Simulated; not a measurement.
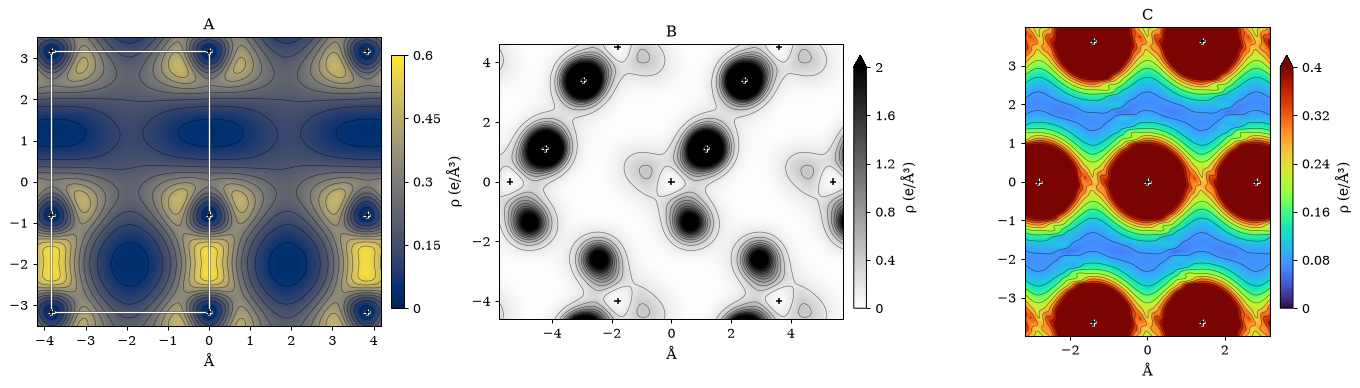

The valence charge density (pseudo) of 3 systems, each on a plane through atoms (crosses mark nuclei in the plane).

Method: DFT r2SCAN, scalar-relativistic, plane waves, PAW.

System 1: Si, the (001) plane of the conventional cell. Space group P-1; a cell that goes back to a database of computed crystals (as listed there, or changed since), not necessarily the ambient phase; not relaxed (largest force 1.4 eV/Å).

```xyz
16
Lattice="1.9160 -3.3185 0.0000 0.0000 0.0000 6.3418 -12.1343 -5.5310 -2.1137" Properties=species:S:1:pos:R:3 pbc="T T T"
Si   -0.3193   -3.8717    2.5141
Si   -9.8991   -7.1902    2.5142
Si   -7.9832   -3.8717    2.5141
Si   -4.1513   -3.8717    2.5142
Si   -0.3193   -1.6593    5.6851
Si   -9.8990   -4.9778   -0.6568
Si   -6.0671   -4.9778   -0.6567
Si   -2.2352   -4.9778   -0.6568
Si   -0.3193   -3.8717    4.8848
Si   -9.8991   -7.1902   -1.4570
Si   -7.9832   -3.8717    4.8848
Si   -4.1513   -3.8717    4.8848
Si   -0.3193   -1.6593    1.7139
Si   -9.8990   -4.9778    1.7139
Si   -6.0671   -4.9778    1.7139
Si   -2.2352   -4.9778    1.7139
```

System 2: Ge, the (001) plane of the conventional cell. Space group P-1; a cell that goes back to a database of computed crystals (as listed there, or changed since), not necessarily the ambient phase.

System 3: SiO2, the (110) plane of the conventional cell. Space group P3₂21.

```
CELL_PARAMETERS angstrom
4.92073 0.00000 0.00000
-2.46037 4.26148 0.00000
0.00000 0.00000 5.41468
ATOMIC_POSITIONS crystal
Si 0.46886 0.00000 0.66667
Si 0.00000 0.46886 0.33333
Si 0.53114 0.53114 0.00000
O 0.26918 0.41321 0.21555
O 0.58679 0.85597 0.88221
O 0.14403 0.73082 0.54888
O 0.41321 0.26918 0.78445
O 0.85597 0.58679 0.11779
O 0.73082 0.14403 0.45112
```

### Match each panel to its system.

Panel A is system 1, Si: the plane holds Si. Si–Si (2.37 Å): ρ is about 0.57 e/Å³ halfway. Panel B is system 3, SiO2: the plane holds Si and O. Si–O (1.62 Å): ρ at the midpoint is about 1.3 e/Å³. Panel C is system 2, Ge: the plane holds Ge. Ge–Ge (2.82 Å): the density is about 0.27 e/Å³ at the midpoint.

Run times: 3 timed runs behind this (r2SCAN single point; inputs of 8 to 16 atoms) needed 7.5 s to 3.2 min of wall time each, on 2 threads of AMD EPYC 9R45 (Zen 5) or Intel Xeon 6975P-C (Granite Rapids). Launch command: `dft run input.yaml --threads 2 --pin off --max-ram 5120MiB --backend cpu --events-out ev --progress --plain --runs-dir out`. The hosts were shared, so the times are rough. The program was a development build.
